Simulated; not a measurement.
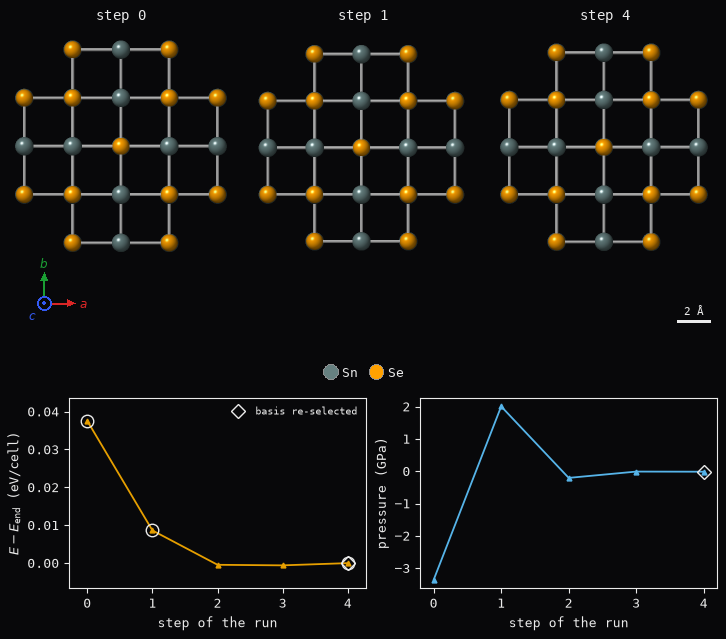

Frames of a relaxation of solid SnSe (set up in Fm-3m), marked on the history of the run. Style: ball-and-stick. Shown: the conventional cell (4 times the calculation's cell), along the c axis. Lengths and directions refer to the drawn axes.

The run lets cell and atoms move.

These are results of Kohn-Sham DFT of a periodic cell, LDA, built-in PAW, not measurements.

Input file:
```yaml
crystal:
  lattice:
    - [0.0, 3.01, 3.01]
    - [3.01, 0.0, 3.01]
    - [3.01, 3.01, 0.0]
  atoms:
    - { symbol: Sn, position: [0.0, 0.0, 0.0] }
    - { symbol: Se, position: [0.5, 0.5, 0.5] }
hamiltonian:
  xc: lda
  pseudopotentials: { kind: paw }
kpoints:
  mp_grid: { grid: [8, 8, 8] }
scf:
  occupations: { method: fermi_dirac, width: 0.05 }
output:
  forces: true
  stress: true
  write_density: true
  write_potential: true
  elf: true
  volumetric_format: npy
relax:
  f_tol: 0.01
  max_steps: 40
  cell: { stress_tol: 0.05 }
```

Launched with:
```bash
dft run input.yaml --threads 2 --pin off --max-ram 5632MiB --backend cpu --events-out ev --progress --plain --runs-dir out
```

### Describe the path.

The atoms keep their places relative to the cell (all moves are under 0.005 Å). The volume changes by −6.2 %, with a = b = c 6.020 → 5.893 Å (−2.1 %). Among the contacts that change: Se–Sn 3.010 → 2.947 Å. The space group stays Fm-3m (No. 225). Over 3 accepted moves (4 points after the start) the energy falls by 37.6 meV per cell of the calculation. All forces vanish by symmetry, so only the cell relaxes. The pressure goes from −3.36 to −0.01 GPa. The SCF was repeated once at an unchanged geometry on a basis and grid sized afresh for the cell, which shifted the energy by 0.6 meV per cell of the calculation at most. Energy changes below include the shifts from bases selected anew. From step 0 to 1: volume −9.1 %, energy −28.9 meV per cell of the calculation. From step 1 to 4: volume +3.2 %, energy −8.6 meV per cell of the calculation.

```csv
step,"E − E(0), meV/atom","pressure, GPa","volume, Å³/atom",note
0,0.00,-3.36,27.271,
1,-14.46,2.01,24.798,
2,-19.00,-0.21,25.668,
3,-19.07,-0.01,25.585,
4,-18.78,-0.01,25.585,"same geometry, new basis"
```

Time and hardware: the LDA cell relaxation behind this (2 atoms in its input) took 4.3 s on 2 threads of Arm Neoverse V1, with a peak memory of 0.34 GiB. The host was shared with other jobs. The program was a development build.
